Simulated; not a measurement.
Au

Input file:

```
crystal:
  lattice:
    - [-0.8769168513, 1.7538337027, 1.7538337027]
    - [1.7538337027, -0.8769168513, 1.7538337027]
    - [1.7538337027, 1.7538337027, -0.8769168513]
  atoms:
    - { symbol: Au, position: [0.0, 0.0, 0.0] }
basis:
  ecutwfc: 500
kpoints:
  mp_grid: { grid: [22, 22, 22] }
hamiltonian:
  xc: r2scan
scf:
  occupations: { method: gaussian, width: 0.15 }
output:
  forces: true
  stress: true
  eigenvalues: true
  write_density: true
  write_potential: true
  elf: true
  volumetric_format: npy
```

Command:

```sh
dft run input.yaml --threads 1 --pin off --max-ram 2560MiB --backend cpu --events-out ev --progress --plain --runs-dir out
```

Below, planes, directions and counts refer to the conventional cell (a = 2.63 Å, b = 2.63 Å, c = 2.63 Å, α = 90.00°, β = 90.00°, γ = 90.00°).

Space group Pm-3m; a cell that goes back to a database of computed crystals (as listed there, or changed since), not necessarily the ambient phase; computed pressure about 16 GPa in this cell; computed without spin polarisation.

The calculation used an electronic-structure code, DFT r2SCAN, scalar-relativistic, plane waves, PAW.

What will maps of the valence pseudo-density and electron localisation function show?

Answer. Au–Au (2.63 Å): ρ at the midpoint is about 0.45 e/Å³; the ELF is about 0.25 at the midpoint: no localised pair shows between them.

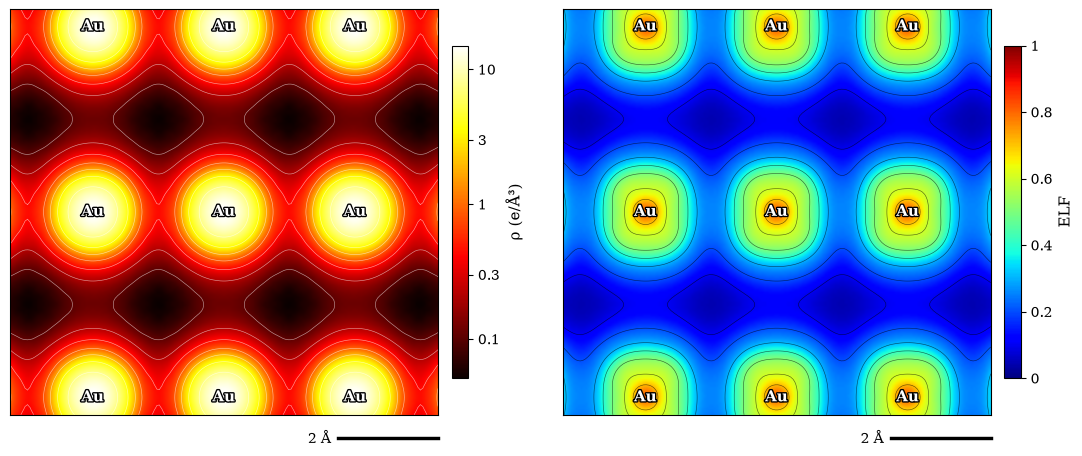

Computed valence pseudo-density and electron localisation function on the (011) plane of the conventional cell, in this order. 

In a PAW calculation such maps are meaningful between the atoms, not at the nuclei.

A run of the r2SCAN single point behind this took 22 s on one thread of Intel Xeon at 2.5 GHz (Skylake/Cascade Lake), with a peak memory of 0.44 GiB. The host was shared with other jobs. The program was a development build.
